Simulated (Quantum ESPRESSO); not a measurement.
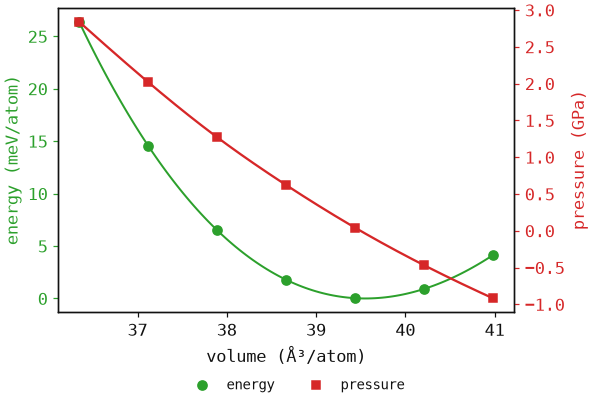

The picture above shows the energy and pressure against volume for CdI₂, space group P-3m1 (No. 164).

Cell as given: a = 4.289 Å, b = 4.289 Å, c = 21.847 Å, α = 90.00°, β = 90.00°, γ = 120.00°; 9 atoms.

Calculation (Quantum ESPRESSO 7.5): plane-wave DFT, no spin polarisation; energies at scaled volumes of the given cell, shape and fractions fixed, counted from the fit's minimum, third-order Birch-Murnaghan fit. Level: PBE.

```json
{"setting": "k mesh", "value": "7×7×2"}
{"setting": "occupations", "value": "Fermi–Dirac"}
{"setting": "smearing width", "value": "0.05 eV"}
{"setting": "potentials", "value": "SSSP 1.3 efficiency PBE"}
{"setting": "wave cutoff", "value": "816.3 eV"}
{"setting": "density cutoff", "value": "6531 eV"}
```

The numbers behind the figure:

```json
{"volume (Å³/atom)": "36.35", "energy (meV/atom)": "26.39", "pressure (GPa)": "2.84"}
{"volume (Å³/atom)": "37.12", "energy (meV/atom)": "14.56", "pressure (GPa)": "2.02"}
{"volume (Å³/atom)": "37.89", "energy (meV/atom)": "6.50", "pressure (GPa)": "1.27"}
{"volume (Å³/atom)": "38.67", "energy (meV/atom)": "1.78", "pressure (GPa)": "0.62"}
{"volume (Å³/atom)": "39.44", "energy (meV/atom)": "0.03", "pressure (GPa)": "0.04"}
{"volume (Å³/atom)": "40.21", "energy (meV/atom)": "0.92", "pressure (GPa)": "-0.47"}
{"volume (Å³/atom)": "40.99", "energy (meV/atom)": "4.16", "pressure (GPa)": "-0.92"}
```

Limits of the calculation: the atomic fractions, and in a volume scan the shape, are frozen while scaling, which makes layered, chain and framework solids too stiff.

Timing: the PBE equation of state behind this (9 atoms in its input) took 32 min of wall time on 2 MPI ranks of Arm Neoverse V1. Command: `OMP_NUM_THREADS=1 mpirun -n 2 pw.x -nk 2 -in pw.in > pw.out`. The host was shared with other jobs.
